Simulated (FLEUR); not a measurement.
## A series of single points on GdB$_{2}$

System: GdB$_{2}$ (P6/mmm, 3 atoms in the cell).
Method: Kohn-Sham DFT of a periodic cell, PBE, all-electron, spin-polarised (FLEUR MaX-R8.1 (patched build s14)).

The 7 runs differ only in the geometry, by an even scaling of the cell at fixed fractional positions. The structure derives from a Materials Project entry.

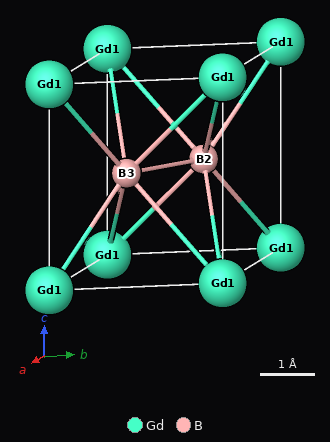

Figure 1. The structure of run 4 (ball-and-stick view of the cell of the calculation, seen slightly off an axis; atoms are numbered from 1 in the order of the input).

### Input of run 4
```
<?xml version="1.0" encoding="UTF-8" standalone="no"?>
<fleurInput fleurInputVersion="0.39">
   <comment>
      GdB2                                                                                                
   </comment>
   <calculationSetup>
      <cutoffs Kmax="4.32" Gmax="13.4" GmaxXC="13.4" numbands="0"/>
      <scfLoop itmax="60" minDistance="0.00001" maxIterBroyd="15" imix="Anderson" alpha="0.05" precondParam="0.0" spinf="2.0"/>
      <coreElectrons ctail="T" frcor="F" kcrel="0" coretail_lmax="0"/>
      <xcFunctional name="pbe" relativisticCorrections="F"/>
      <magnetism jspins="2"/>
      <soc l_soc="F" theta="0.0" phi="0.0" spav="F"/>
      <expertModes spex="0" secvar="F"/>
      <geometryOptimization l_f="T" forcealpha="1.0" forcemix="BFGS" epsdisp="0.0005" epsforce="0.0002"/>
      <ldaU l_linMix="F" mixParam="0.05" spinf="1.0"/>
   </calculationSetup>
   <cell>
      <bzIntegration valenceElectrons="24.0" mode="hist" fermiSmearingEnergy="0.00183747">
         <kPointListSelection listName="default-1"/>
         <!-- k-points included here -->
         <xi:include xmlns:xi="http://www.w3.org/2001/XInclude" href="kpts.xml"> </xi:include>
      </bzIntegration>
      <!-- symmetry operations included here -->
      <xi:include xmlns:xi="http://www.w3.org/2001/XInclude" href="sym.xml"> </xi:include>
      <bulkLattice scale="1.0">
         <bravaisMatrix>
            <row-1>    6.2399324665178062     0.0000000000000000     0.0000000000000000</row-1>
            <row-2>   -3.1199662331644165     5.4039400337766725     0.0000000000000000</row-2>
            <row-3>    0.0000000000000000     0.0000000000000000     7.4568914130157173</row-3>
         </bravaisMatrix>
      </bulkLattice>
   </cell>
   <atomSpecies>
      <species name="Gadolinium7.001" element="Gd" atomicNumber="64">
         <mtSphere radius="2.66" gridPoints="879" logIncrement="0.015"/>
         <atomicCutoffs lmax="11" lnonsphr="8"/>
         <electronConfig flipSpins="F">
            <coreConfig>(1s1/2) (2s1/2) (2p1/2) (2p3/2) (3s1/2) (3p1/2) (3p3/2) (4s1/2) (3d3/2) (3d5/2) (4p1/2) (4p3/2) (4d3/2) (4d5/2)</coreConfig>
            <valenceConfig>(5s1/2) (5p1/2) (5p3/2) (6s1/2) (4f5/2) (4f7/2) (5d3/2) (5d5/2)</valenceConfig>
            <stateOccupation state="(4f5/2)" spinUp="2.5005" spinDown="0.4995"/>
            <stateOccupation state="(4f7/2)" spinUp="4.0" spinDown="0.0"/>
            <stateOccupation state="(5d3/2)" spinUp="0.4" spinDown="0.0"/>
            <stateOccupation state="(5d5/2)" spinUp="0.6" spinDown="0.0"/>
         </electronConfig>
         <energyParameters s="6" p="5" d="5" f="4"/>
         <lo type="SCLO" l="0" n="5" eDeriv="0"/>
         <lo type="HELO" l="1" n="6" eDeriv="0"/>
         <lo type="HELO" l="1" n="6" eDeriv="1"/>
         <lo type="SCLO" l="2" n="5" eDeriv="2"/>
         <lo type="SCLO" l="3" n="4" eDeriv="2"/>
      </species>
      <species name="Boron (B)" element="B" atomicNumber="5">
         <mtSphere radius="1.62" gridPoints="553" logIncrement="0.018"/>
         <atomicCutoffs lmax="8" lnonsphr="6"/>
         <electronConfig flipSpins="F">
            <coreConfig>(1s1/2)</coreConfig>
            <valenceConfig>(2s1/2) (2p1/2) (2p3/2)</valenceConfig>
            <stateOccupation state="(2p1/2)" spinUp="0.166667" spinDown="0.166667"/>
            <stateOccupation state="(2p3/2)" spinUp="0.333333" spinDown="0.333333"/>
         </electronConfig>
         <energyParameters s="2" p="2" d="3" f="4"/>
         <lo type="SCLO" l="0" n="2" eDeriv="2"/>
         <lo type="SCLO" l="1" n="2" eDeriv="2"/>
         <lo type="SCLO" l="2" n="3" eDeriv="2"/>
      </species>
   </atomSpecies>
   <atomGroups>
      <atomGroup species="Gadolinium7.001">
         <relPos label="                   1">.0000000000 .0000000000 .0000000000</relPos>
         <force calculate="T" relaxXYZ="TTT"/>
      </atomGroup>
      <atomGroup species="Boron (B)">
         <relPos label="                   2">1.000/3.000 -1.000/3.000 1.000/2.000</relPos>
         <relPos label="                   3">-1.000/3.000 1.000/3.000 1.000/2.000</relPos>
         <force calculate="T" relaxXYZ="TTT"/>
      </atomGroup>
   </atomGroups>
   <output dos="F" band="F" slice="F">
      <checks vchk="F" cdinf="F"/>
      <bandDOS minEnergy="-.5*Htr" maxEnergy="0.5*Htr" sigma="0.015" storeEVData="T"/>
      <vacuumDOS vacdos="F" integ="F" star="F" nstars="0" locx1="0.0" locy1="0.0" locx2="0.0" locy2="0.0" nstm="0" tworkf="0.0"/>
      <unfoldingBand unfoldBand="F" supercellX="1" supercellY="1" supercellZ="1"/>
      <plotting iplot="0" polar="F">
         <plot TwoD="T" vec1="  1.0  0.0  0.0" vec2="  0.0  1.0  0.0" vec3="  0.0  0.0  1.0" zero="  0.0  0.0  0.0" file="plot"/>
      </plotting>
      <chargeDensitySlicing numkpt="0" minEigenval="0.0" maxEigenval="0.0" nnne="0" pallst="F"/>
      <specialOutput eonly="F"/>
      <magneticCircularDichroism mcd="F" energyLo="-10.0" energyUp="0.0"/>
   </output>
  <!-- We include the file relax.xml here to enable relaxations (see documentation) -->
  <xi:include xmlns:xi="http://www.w3.org/2001/XInclude" href="relax.xml"> <xi:fallback/> </xi:include>
</fleurInput>
```

Command:
```bash
inpgen -f crystal.txt -profile fastHighL; fleur
```

Lattice vectors (Å) and fractional positions of run 4:
```
   3.302030    0.000000    0.000000
  -1.651015    2.859642    0.000000
   0.000000    0.000000    3.946017
Gd  0.000000  0.000000  0.000000
B   0.333333  0.666667  0.500000
B   0.666667  0.333333  0.500000
```

Run 2 has the same physical settings and fractional positions; its lattice vectors (Å) are:
```
   3.257403    0.000000    0.000000
  -1.628701    2.820993    0.000000
   0.000000    0.000000    3.892686
```

### Results, with one run withheld

| run | volume per atom (Å³) | free energy per atom, from the lowest run given (meV) |
| --- | --- | --- |
| 1 | 11.675 | 20.21 |
| 2 | 11.923 | ? |
| 3 | 12.172 | 1.63 |
| 4 | 12.420 | 0.00 |
| 5 | 12.669 | 2.87 |
| 6 | 12.917 | 9.86 |
| 7 | 13.165 | 20.61 |

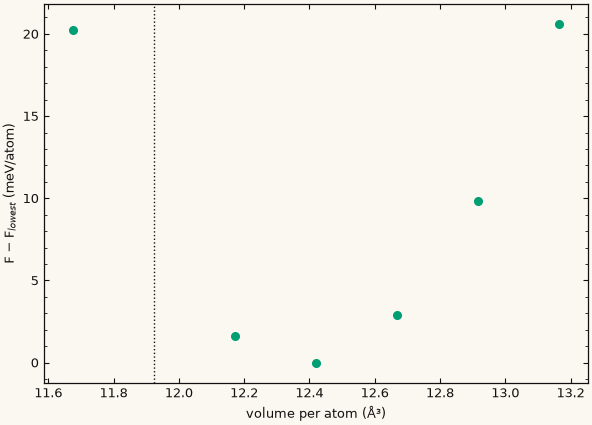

Figure 2. Free energy per atom of the runs given; the dotted line marks run 2.

Fit the runs given and predict run 2.

A cubic polynomial in V^(−2/3) (the Birch–Murnaghan form), fitted to the 6 runs given, misses them by at most 0.01 meV per atom. With x = V^(−2/3) − 0.18579 Å⁻², it reads F = 0.34103 − 764.75 x + 3.6772e+05 x² − 5.0069e+05 x³ (meV per atom). At run 2 it gives 8.23 meV per atom, and the run itself gives 8.27. The fit has its minimum at 12.383 Å³ per atom, where V d²F/dV² gives 147 GPa. Cell shape and fractional positions are held, so this is the stiffness under even scaling; the relaxed bulk modulus wasn't computed.

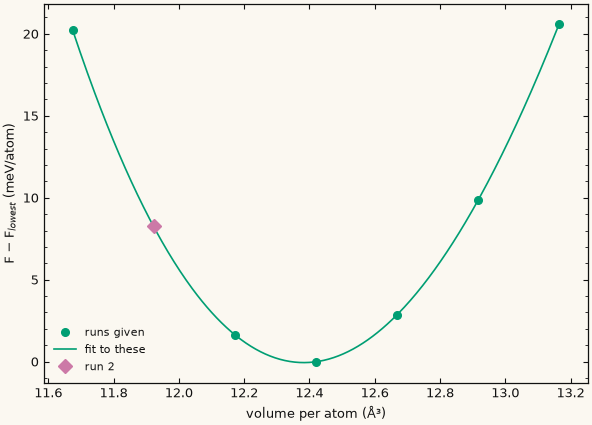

Figure 3. The fit and the withheld run.

### Output (run 2)
```
Welcome to FLEUR        (www.flapw.de)
      MaX-Release 8.1          (www.max-centre.eu)

 ========== k-point set info ==========
 Selected k-point list: default-1
 k-point list type: mesh
 9 x 9 x 7
 Number of k points: 48

 ------------Calculation Setup---------------------------
 Number of OMP-threads    :            1
 Number of basis functions:          447
 Approximate size of matrices (H+S) per k-point:         0.003 GB
 --------------------------------------------------------

 Iteration:     1   Distance:      20.80024393 me/bohr^3

 Iteration:     2   Distance:      20.87800041 me/bohr^3

 Iteration:     3   Distance:      18.76543069 me/bohr^3

 Iteration:     4   Distance:      10.01401775 me/bohr^3

 Iteration:     5   Distance:       3.45381038 me/bohr^3

 Iteration:     6   Distance:       3.35891120 me/bohr^3

 Iteration:     7   Distance:       1.33439495 me/bohr^3

 Iteration:     8   Distance:       0.78790453 me/bohr^3

 Iteration:     9   Distance:       0.08748407 me/bohr^3

 Iteration:    10   Distance:       0.08835411 me/bohr^3

 Iteration:    11   Distance:       0.02392876 me/bohr^3

 Iteration:    12   Distance:       0.02669835 me/bohr^3

 Iteration:    13   Distance:       0.00460634 me/bohr^3

 Iteration:    14   Distance:       0.00194624 me/bohr^3

 Iteration:    15   Distance:       0.00209854 me/bohr^3

 Iteration:    16   Distance:       0.00170921 me/bohr^3

 Iteration:    17   Distance:       0.00077230 me/bohr^3

 Iteration:    18   Distance:       0.00037355 me/bohr^3

 Iteration:    19   Distance:       0.00019617 me/bohr^3

 Iteration:    20   Distance:       0.00008208 me/bohr^3

 Iteration:    21   Distance:       0.00006042 me/bohr^3

 Iteration:    22   Distance:       0.00000474 me/bohr^3

 ********************************************************************
 Run finished successfully
 Stop message:
   all done
 ********************************************************************
```

Wall time of the runs with 3 atoms in the input: PBE equation of state (6 runs), 67 to 87 s each; PBE single point, 2.6 min. They ran on one thread of Intel Xeon 6975P-C (Granite Rapids). Each time covers all that its run computed. The hosts were shared with other jobs.
